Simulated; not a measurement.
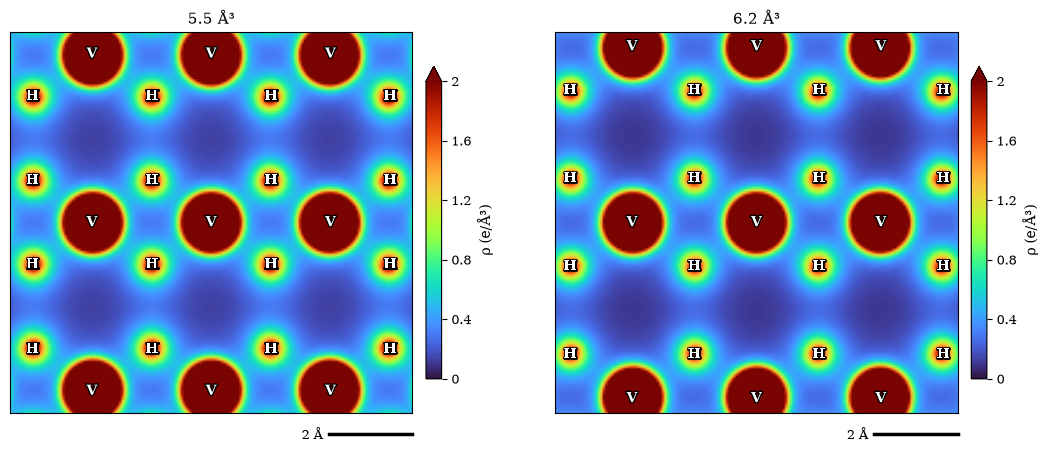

VH2. The valence pseudo-density of cells scaled evenly to different volumes (given per atom above each panel), on the (101̄) plane of each (indices in the axes of the cell below), at one length scale and on one colour scale.

Computed without spin polarisation.

Computed with DFT PBE, scalar-relativistic, plane waves, PAW.

The density is the valence pseudo-density of a PAW calculation; it isn't the true density close to the nuclei.

The largest cell:

```
V H
1.0
     0.00000    2.10506    2.10506
     2.10506    0.00000    2.10506
     2.10506    2.10506    0.00000
V H
1 2
Direct
  0.00000 0.00000 0.00000
  0.25000 0.25000 0.25000
  0.75000 0.75000 0.75000
```

| volume (Å³/atom) | V–H contact in the plane (Å) | ρ at its midpoint (e/Å³) | pressure (GPa) | 
| --- | --- | --- | --- |
| 5.47 | 1.747 | 0.759 | 28.8 | 
| 5.85 | 1.786 | ? | ? | 
| 6.22 | 1.823 | 0.607 | 0.0 | 

> What values belong in the row with question marks?

Over the known rows ln ρ falls by 2.94 per Å of V–H distance (the line through the two), which gives 0.677 e/Å³ at 1.786 Å; the calculation gives 0.676 e/Å³. For the pressure, a straight line in volume between the neighbouring rows gives 14.2 GPa; the calculation gives 12.2, lower because pressure rises ever faster on compression.

Wall-clock times with 3 atoms in the input: PBE single point (2 runs), 2.5 to 2.7 s each on one thread (processor not recorded); PBE cell relaxation, 5.6 s on one thread of AMD EPYC 9R45 (Zen 5). The times give a sense of scale, and aren't a controlled comparison. Some hosts were shared, and the program was a development build.
